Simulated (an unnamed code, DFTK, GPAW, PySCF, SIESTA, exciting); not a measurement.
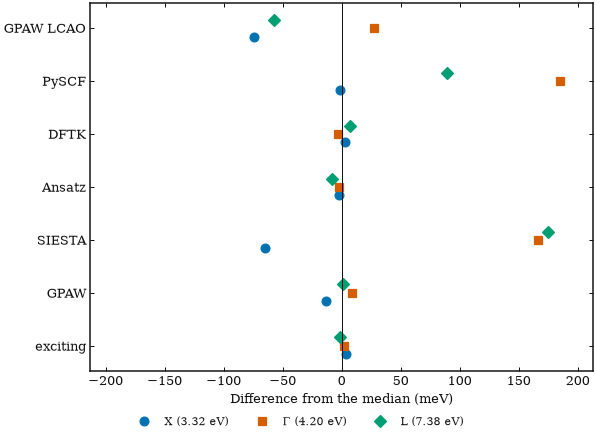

Lowest conduction level at each named k point, counted from the valence-band top at Γ, for zincblende AlN, space group F-43m, 2 atoms in the primitive cell; cubic a = 4.368 Å. Seven runs by six programs used PBE (no spin polarisation, no spin-orbit coupling) on the same cell and 10×10×10 k mesh. The plot shows each result less the median of the plane-wave and all-electron runs, which the legend gives.

**How well do the programs agree?**

The plane-wave and all-electron programs (exciting, GPAW, DFTK and the unnamed code) agree within 18 meV at these points; their potentials differ as well, also in the shells treated as valence. PySCF departs by up to +185 meV (at Γ), SIESTA departs by up to +175 meV (at L) and GPAW LCAO departs by up to −75 meV (at X).

```
  program          kind  valence electrons  X (eV)  Γ (eV)  L (eV)
 exciting  all-electron                  –   3.325   4.197   7.384
     GPAW   plane waves                  8   3.308   4.204   7.386
   SIESTA   local basis                  8   3.257   4.361   7.560
  unnamed   plane waves                 16   3.319   4.193   7.377
     DFTK   plane waves                  8   3.324   4.192   7.392
    PySCF   local basis                  8   3.320   4.380   7.474
GPAW LCAO   local basis                  8   3.247   4.222   7.328
```

Settings. all-electron LAPW+lo, shipped species files, valence relativity iora*, Fermi-Dirac smearing of 0.05 eV (exciting). GPAW PAW data sets (gpaw-data 1.2.1), 800 eV cutoff, Fermi-Dirac smearing of 0.05 eV (GPAW 26.7.0). PseudoDojo 0.4 standard (PBE files), DZP (energy shift 0.003 Ry) basis, Fermi-Dirac smearing of 0.05 eV (SIESTA). Unnamed-code PAW earlier set, 1050 eV cutoff, Fermi-Dirac smearing of 0.05 eV (unnamed code). dojo.nc.sr.pbe.v0_4_1.standard.upf (PBE), 1143 eV cutoff, Fermi-Dirac smearing of 0.05 eV (DFTK 0.8.2). DZVP-MOLOPT-SR/GTH-PBE (potentials made for PBE), 10×10×10 k mesh in the self-consistent step, Fermi-Dirac smearing of 0.05 eV (PySCF). GPAW PAW data sets (gpaw-data 1.2.1), lcao:dzp basis, Fermi-Dirac smearing of 0.05 eV (GPAW 26.7.0).

LDA, GGA and most meta-GGA functionals understate gaps. The usual form of AlN is wurtzite. PySCF, SIESTA and GPAW LCAO: the basis of atomic orbitals isn't converged, which shifts gaps and empty levels.

Wall-clock times with 2 atoms in the input: PBE band structure in the unnamed code, 19 s on 2 threads. The hosts were shared, and the unnamed code was a development build.
